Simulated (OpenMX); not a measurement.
## A series of single points on SnSb

System: SnSb (R-3m, 2 atoms in the cell).
Method: Kohn-Sham DFT of a periodic cell, PBE, OpenMX 2013 PBE set, no spin polarisation (OpenMX 3.8.5).

The 7 runs differ only in the geometry, by an even scaling of the cell at fixed fractional positions. The structure derives from an entry of the Crystallography Open Database.

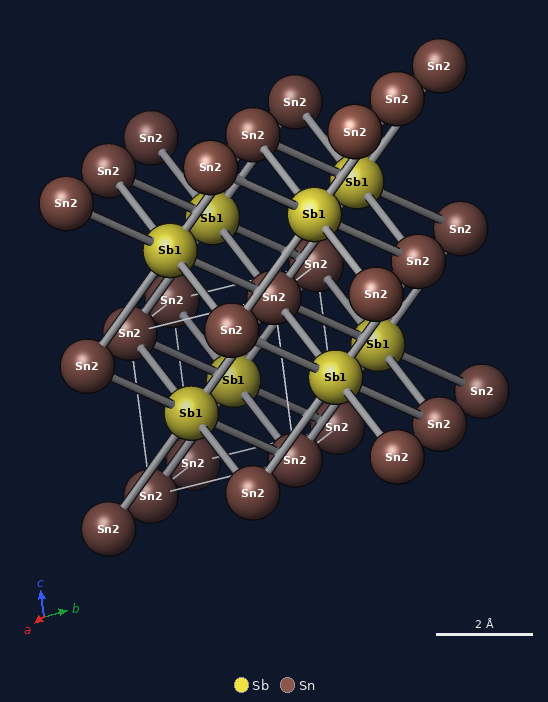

Figure 1. The structure of run 4 (ball-and-stick view of the reduced cell, repeated 2 × 2 × 2, seen slightly off an axis; atoms are numbered from 1 in the order of the input).

### Input of run 4
```
System.CurrrentDirectory             ./
System.Name                          SnSb
DATA.PATH                            ./DFT_DATA13
level.of.stdout                      1
level.of.fileout                     0
Species.Number                       2
<Definition.of.Atomic.Species
  Sb  Sb7.0-s3p2d2           Sb_PBE13
  Sn  Sn7.0-s3p2d2           Sn_PBE13
Definition.of.Atomic.Species>

Atoms.Number                         2
Atoms.SpeciesAndCoordinates.Unit     FRAC
<Atoms.SpeciesAndCoordinates
    1  Sb    0.5000000000    0.5000000000    0.5000000000   7.500  7.500
    2  Sn    0.0000000000    0.0000000000    0.0000000000   7.000  7.000
Atoms.SpeciesAndCoordinates>

Atoms.UnitVectors.Unit               Ang
<Atoms.UnitVectors
     2.1534146819    1.2432745463    3.5737473948
    -2.1534146819    1.2432745463    3.5737473948
     0.0000000000   -2.4865490925    3.5737473948
Atoms.UnitVectors>

scf.XcType                           GGA-PBE
scf.SpinPolarization                 off
scf.ElectronicTemperature            580.226
scf.energycutoff                     260.0
scf.maxIter                          100
scf.EigenvalueSolver                 band
scf.Kgrid                            9 9 9
scf.Mixing.Type                      rmm-diisk
scf.Init.Mixing.Weight               0.05
scf.Min.Mixing.Weight                0.001
scf.Max.Mixing.Weight                0.3
scf.Mixing.History                   25
scf.Mixing.StartPulay                8
scf.criterion                        1.0e-8
scf.stress.tensor                    on
MD.Type                              nomd
```

Command:
```bash
openmx SnSb.dat -nt 1 > SnSb.std
```

Lattice vectors (Å) and fractional positions of run 4:
```
   2.153415    1.243275    3.573747
  -2.153415    1.243275    3.573747
   0.000000   -2.486549    3.573747
Sb  0.500000  0.500000  0.500000
Sn  0.000000  0.000000  0.000000
```

Run 6 has the same physical settings and fractional positions; its lattice vectors (Å) are:
```
   2.181752    1.259635    3.620776
  -2.181752    1.259635    3.620776
   0.000000   -2.519271    3.620776
```

### Results, with one run withheld

| run | volume per atom (Å³) | free energy per atom, from the lowest run given (meV) |
| --- | --- | --- |
| 1 | 26.982 | 82.35 |
| 2 | 27.556 | 56.08 |
| 3 | 28.130 | 35.17 |
| 4 | 28.704 | 19.00 |
| 5 | 29.278 | 7.72 |
| 6 | 29.852 | ? |
| 7 | 30.426 | 0.00 |

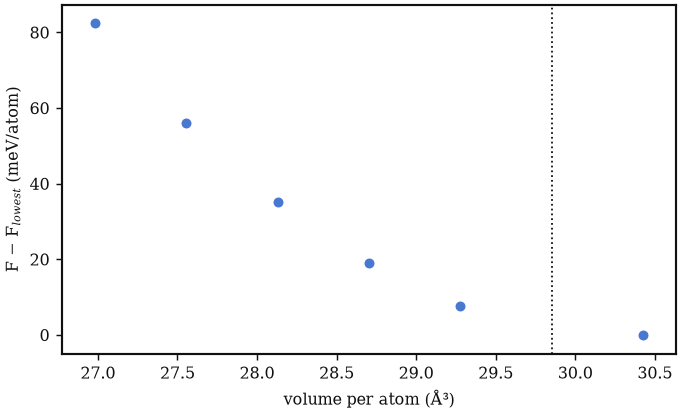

Figure 2. Free energy per atom of the runs given; the dotted line marks run 6.

Fit the runs given and predict run 6.

A cubic polynomial in V^(−2/3) (the Birch–Murnaghan form), fitted to the 6 runs given, misses them by at most 0.12 meV per atom. With x = V^(−2/3) − 0.10724 Å⁻², it reads F = 24.789 + 10836 x + 1.0725e+06 x² − 2.3935e+07 x³ (meV per atom). At run 6 it gives 1.50 meV per atom, and the run itself gives 1.43. The fit has its minimum at 30.323 Å³ per atom, where V d²F/dV² gives 69 GPa. Cell shape and fractional positions are held, so this is the stiffness under even scaling; the relaxed bulk modulus wasn't computed.

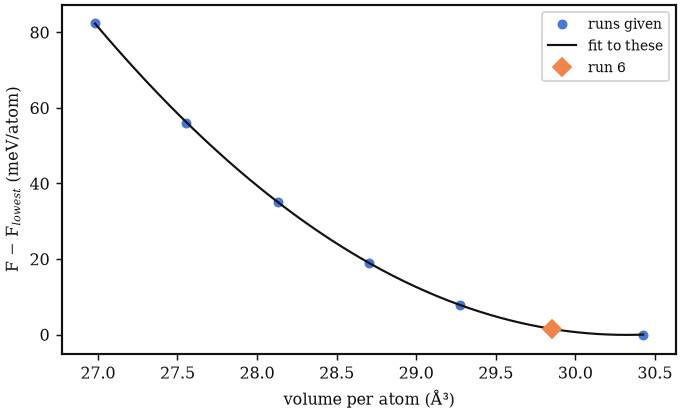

Figure 3. The fit and the withheld run.

### Some lines of the output (run 6)
```
[...]
  Cell_Volume =    402.902220466490 (Bohr^3)
        Total energy (Hartree) at MD = 1
   kloop=0
   kloop=1
   kloop=364
```

Notes: With a small basis of atomic orbitals these values can differ much from converged plane-wave results.

Timing: 7 timed runs behind this (PBE single point; inputs of 2 atoms) took 50 to 64 s of wall time each (median 56 s), on one thread of Arm Neoverse V1. The hosts were shared with other jobs.
